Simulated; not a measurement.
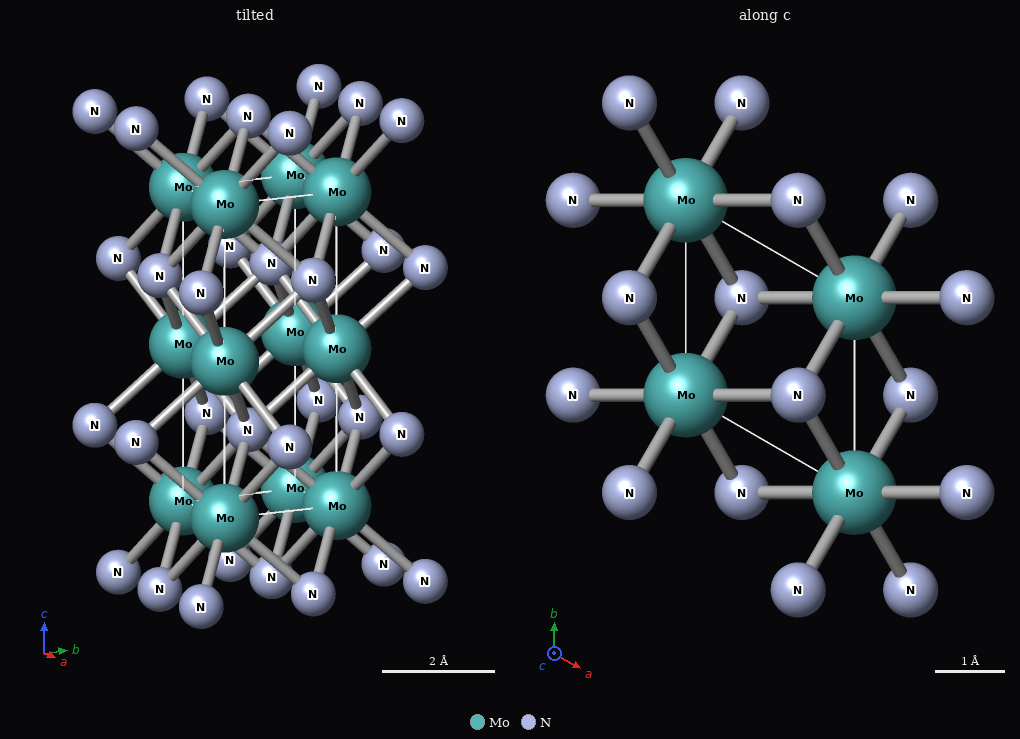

An orthographic ball-and-stick view of the structure, slightly off an axis and along the c axis. The lines enclose the conventional unit cell; boundary atoms appear with their images. A few atoms beyond the faces are included. Cell: a = 2.86 Å, b = 2.86 Å, c = 5.68 Å, α = 90.00°, β = 90.00°, γ = 120.00°.

The initial geometry was a structure listed in the Materials Project. Earlier steps of the study may have refined or changed the cell and positions. A calculation with the program used it as input.

### Notes on the structure:

The material is MoN. The atoms follow space group P6_3/mmc (No. 194); the Bravais lattice is primitive hexagonal. The arrangement is known as nickel arsenide (NiAs) type. It has 4 atoms to the cell (2 Mo, 2 N). Each Mo atom is coordinated by six N in a distorted octahedral arrangement at about 2.2 Å. The neighbours of N are six Mo in a trigonal prismatic arrangement at about 2.2 Å. Some metal-metal contacts may not be counted. The bonds build a three-dimensional framework.

Calculation details: DFT PBE, scalar-relativistic, plane waves, PAW; a kinetic-energy cutoff of 420 eV, k-point mesh 18×18×8, Gaussian smearing of 0.1 eV, no spin polarisation.

### Is it conducting or gapped at this level?

No gap: in this calculation bands cross the Fermi level.

### Give the Bader charge of each element.

Mo +1.42 e; N -1.42 e.

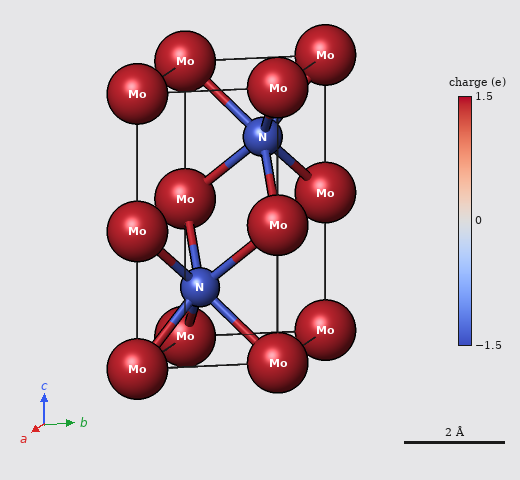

The atoms coloured by those charges. The run's cell of 4 atoms is drawn.

### Can this geometry be taken as optimised?

Yes. All forces vanish to within 0.01 eV/Å. The pressure is 0.0 GPa, close to zero.

Time and hardware: the PBE single point behind this (4 atoms in its input) took 33 s of wall time on one thread of Intel Xeon 6975P-C (Granite Rapids). Launch command: `dft run input.yaml --threads 1 --pin off --max-ram 2560MiB --backend cpu --events-out ev --progress --plain --runs-dir out`. The host was shared, and the program was a development build.
